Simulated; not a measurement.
## Electronic structure of LaAlO3 in real space

```
La Al O
1.0
     3.84120    0.00000    0.00000
     0.00000    3.84120    0.00000
     0.00000    0.00000    3.84120
La Al O
1 1 3
Cartesian
  1.9206 1.9206 1.9206
  0.0000 0.0000 0.0000
  0.0000 0.0000 1.9206
  0.0000 1.9206 0.0000
  1.9206 0.0000 0.0000
```

Space group Pm-3m; computed pressure about −4 GPa in this cell.

Theory: the program Kohn-Sham DFT of a periodic cell, PBE, built-in PAW.

The density is the valence pseudo-density of a PAW calculation; it isn't the true density close to the nuclei.

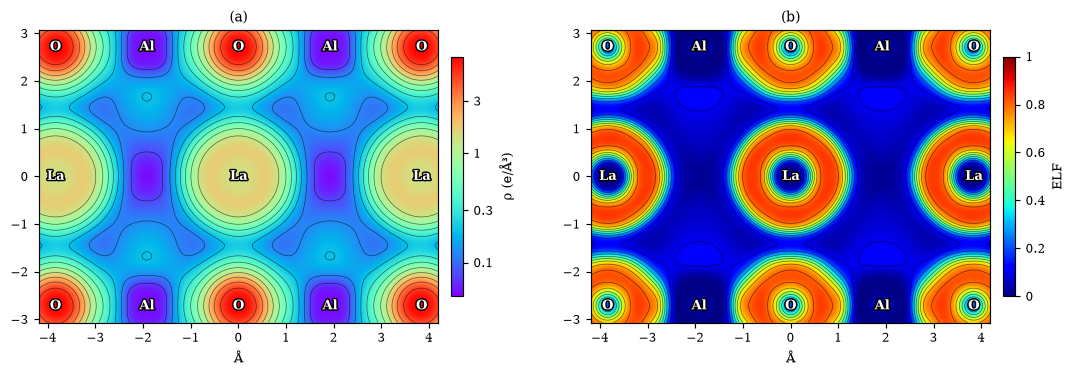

Figure 1. (a) valence pseudo-density; (b) ELF on the (110) plane of the conventional cell.

What do the fields say about this system?

Answer. Atoms in the plane: La, Al and O. Al–O (1.92 Å): the density is about 0.56 e/Å³ at the midpoint; the ELF peaks at about 0.85 in the valence shell of O, 0.6 Å from its nucleus, and is about 0.75 at the midpoint. La–O (2.72 Å): ρ is about 0.24 e/Å³ halfway; the ELF is about 0.15 at the midpoint; a closed-shell, largely ionic contact. Between the atoms the lowest density in this plane is 0.05 e/Å³. The features right at La lie inside the PAW spheres, where the map follows smoothed inner orbitals and isn't to be read closely.

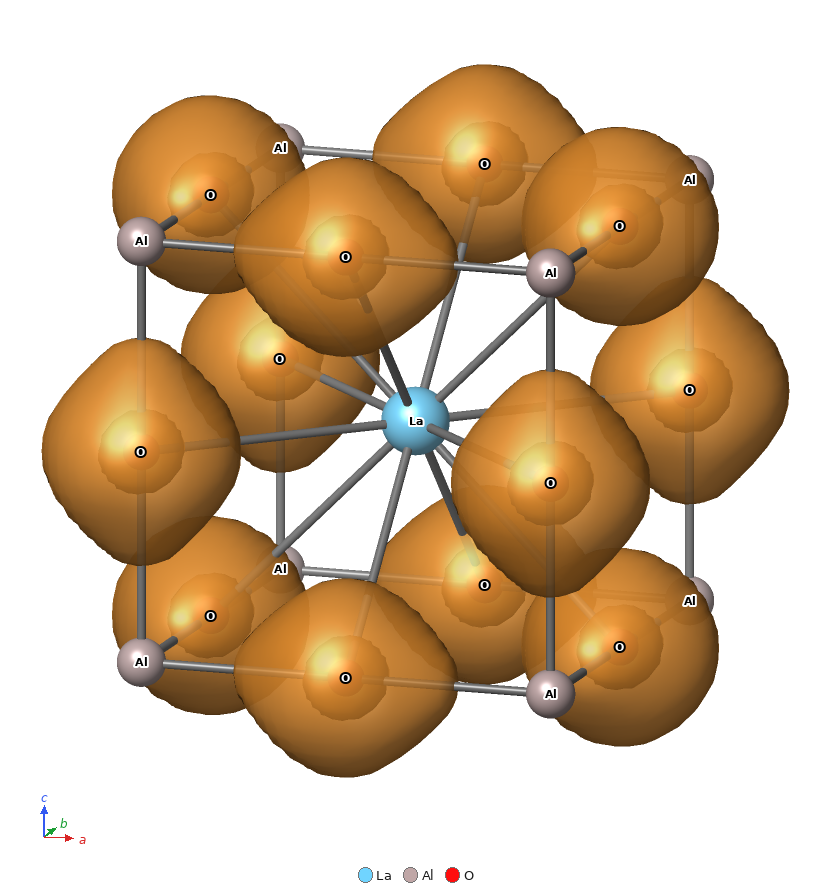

Figure 2. Isosurface of the ELF at 0.7 (orange), seen slightly off an axis. Only the valence region is drawn (cores and ρ < 0.01 e/Å³ removed). Sticks mark near contacts.

Where are the electrons localised?

Answer. The ELF exceeds this value in three regions on O in which the atom's valence shell and bonds are merged, counted in one cell of 5 atoms. Any copies at cell faces, edges or corners count once.

Metal or insulator at this level of theory?

Answer. It is gapped, with a Kohn–Sham gap of 3.5 eV on the k-point mesh, an upper bound to the gap of this method.

Run time: the PBE single point behind this (5 atoms in its input) took 1.2 s of wall time on 2 threads of Arm Neoverse V1, with a peak memory of 0.34 GiB. The command was `dft run input.yaml --threads 2 --pin off --max-ram 5120MiB --backend cpu --events-out ev --progress --plain --runs-dir out`. The host was shared, and the program was a development build.
